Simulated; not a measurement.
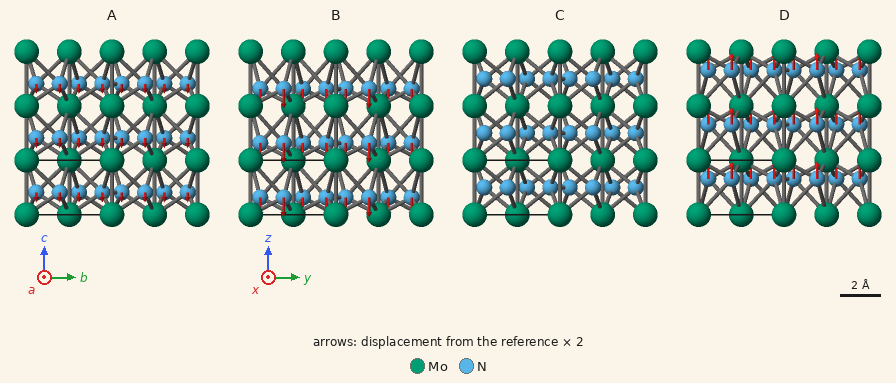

A scan of solid MoN2 (P4/mbm): the whole N sublattice is shifted rigidly, along Cartesian [0 0 1], all else fixed. Style: ball-and-stick. Shown: the cell of the calculation, repeated 1 × 2 × 3 with one cell outlined, along the a axis. Red arrows: displacements from the reference.

All numbers below come from DFT PBEsol, scalar-relativistic, plane waves, PAW. Set-up: plane-wave cutoff 420 eV; k-point mesh 12 × 12 × 18; occupations gaussian; smearing width 0.15 eV; no spin polarisation. Energies (free energies at the smearing named) are counted from the relaxed crystal.

### Order these geometries by energy, lowest first.

Lowest first: C (the displacement 0.00 Å, 0.00 eV/cell), A (the displacement −0.25 Å, 0.45 eV/cell), D (the displacement 0.4375 Å, 1.73 eV/cell), B (the displacement −0.50 Å, 2.37 eV/cell). Over the whole scan: the lowest computed point lies at the displacement 0.00 Å (0.00 eV/cell). At the ends of the scan the energy is 2.37 eV/cell (−0.50 Å) and 2.37 eV/cell (0.50 Å). The well is symmetric. The distortion takes the space group from P4/mbm to P4bm.

Cost: 8 of the runs behind this (PBEsol single point; inputs of 6 atoms) took 30 to 60 s of wall time each (median 41 s), on one thread of Arm Neoverse V1. Launch command: `dft run input.yaml --threads 1 --pin off --max-ram 2560MiB --backend cpu --events-out ev --progress --plain --runs-dir out`. The hosts were shared, so the times are rough. The program was a development build.
